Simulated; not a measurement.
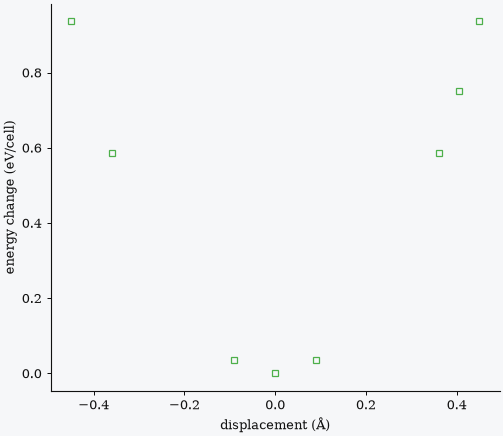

The plot gives the computed energy change against displacement for Ga₂AsP, space group R3m (No. 160).

The given structure:
```xyz
4
Lattice="1.9651 1.1346 6.4173 -1.9651 1.1346 6.4173 0.0000 -2.2691 6.4173" Properties=species:S:1:pos:R:3 pbc="T T T"
Ga    0.0000    0.0000   19.2047
Ga    0.0000    0.0000    9.6739
P     0.0000    0.0000   12.0328
As    0.0000    0.0000    2.4052
```

Calculation: one atom of a crystal moved along a line, all else fixed, by plane-wave density functional theory with PAW datasets, free energies less that of the undisturbed cell; scalar-relativistic. Level: PBEsol, no spin polarisation.

- wave cutoff: 420 eV
- k mesh: 12×12×12
- occupations: Gaussian
- smearing width: 0.05 eV
- k shift: (0, 0, 0) (mesh steps)
- start: as given
- moved atom: 1
- direction: (1, 0, 0) (Cartesian unit vector)

The points at displacement −0.36, −0.18, 0.09, 0.27 and 0.45 follow from computed ones by symmetry.

The points at displacement −0.270 Å, −0.180 Å, 0.135 Å, 0.180 Å, 0.225 Å, 0.270 Å and 0.315 Å are left out of the plot. What values does the calculation give there?

| displacement (Å) | energy change (eV/cell) |
| --- | --- |
| −0.270 | 0.3244 |
| −0.180 | 0.1424 |
| 0.135 | 0.0798 |
| 0.180 | 0.1424 |
| 0.225 | 0.2238 |
| 0.270 | 0.3244 |
| 0.315 | 0.4451 |

Keep in mind: reference crystal is not relaxed.

Time and hardware: 10 of the runs behind this (PBEsol single point; inputs of 4 atoms) needed 46 s to 2.8 min of wall time each (median 1.9 min), on 1 to 2 threads of Arm Neoverse V1 or Intel Xeon at 2.7 GHz. Launch command of the longest: `dft run input.yaml --threads 2 --pin off --max-ram 5120MiB --backend cpu --events-out ev --progress --plain --runs-dir out`. The hosts were shared, and the program was a development build.
